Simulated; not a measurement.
System: NbRu₃, space group P-6m2 (No. 187).

Starting cell:
```xyz
4
Lattice="2.7751 0.0000 0.0000 -1.3875 2.4033 0.0000 0.0000 0.0000 9.0133" Properties=species:S:1:pos:R:3 pbc="T T T"
Ru    0.0000    1.6022    2.1190
Ru    0.0000    1.6022    6.8943
Ru    0.0000    0.0000    0.0000
Nb    0.0000    0.0000    4.5066
```

How it was computed, with an electronic-structure code: plane-wave DFT, no spin polarisation; energies at scaled volumes of the given cell, shape and fractions fixed, counted from the fit's minimum, third-order Birch-Murnaghan fit. Level: r2SCAN.

k mesh 11×11×3; occupations Fermi–Dirac; smearing width 0.05 eV; potentials built-in PAW; wave cutoff 500 eV; density cutoff 2000 eV.

Describe the result: the energy and pressure against volume. The volume takes the values 14.13, 14.43, 14.73, 15.03, 15.33, 15.63, 15.93 Å³/atom.

A third-order Birch–Murnaghan fit gives V0 = 14.57 Å³/atom, B0 = 281 GPa and B′ = 4.7. The energy is 12.34 meV/atom at volume 14.13 Å³/atom and 94.70 meV/atom at 15.93 Å³/atom; the lowest computed point is at volume 14.43 Å³/atom (1.19 meV/atom), and no other minimum shows. The pressure falls from 9.25 GPa at volume 14.13 Å³/atom to −20.45 GPa at 15.93 Å³/atom, and changes sign near 14.57 Å³/atom.

| volume (Å³/atom) | energy (meV/atom) | pressure (GPa) |
| --- | --- | --- |
| 14.13 | 12.34 | 9.25 |
| 14.43 | 1.19 | 2.76 |
| 14.73 | 1.54 | −3.02 |
| 15.03 | 12.13 | −8.17 |
| 15.33 | 31.84 | −12.76 |
| 15.63 | 59.66 | −16.83 |
| 15.93 | 94.70 | −20.45 |

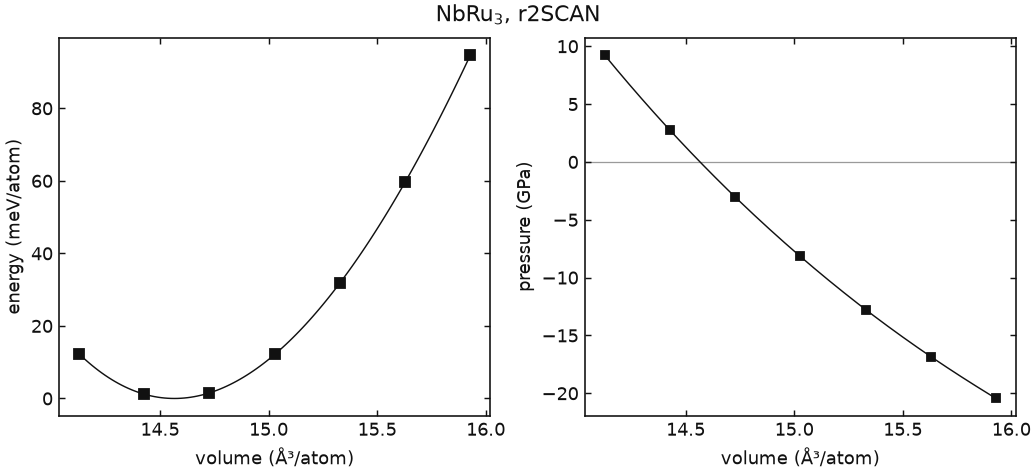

Note: the atomic fractions, and in a volume scan the shape, are frozen while scaling, which makes layered, chain and framework solids too stiff.

Run time: the r2SCAN equation of state behind this (4 atoms in its input) took 70 s (wall time) on 2 threads of Arm Neoverse V1. The host was shared, so the time is rough. The program was a development build.
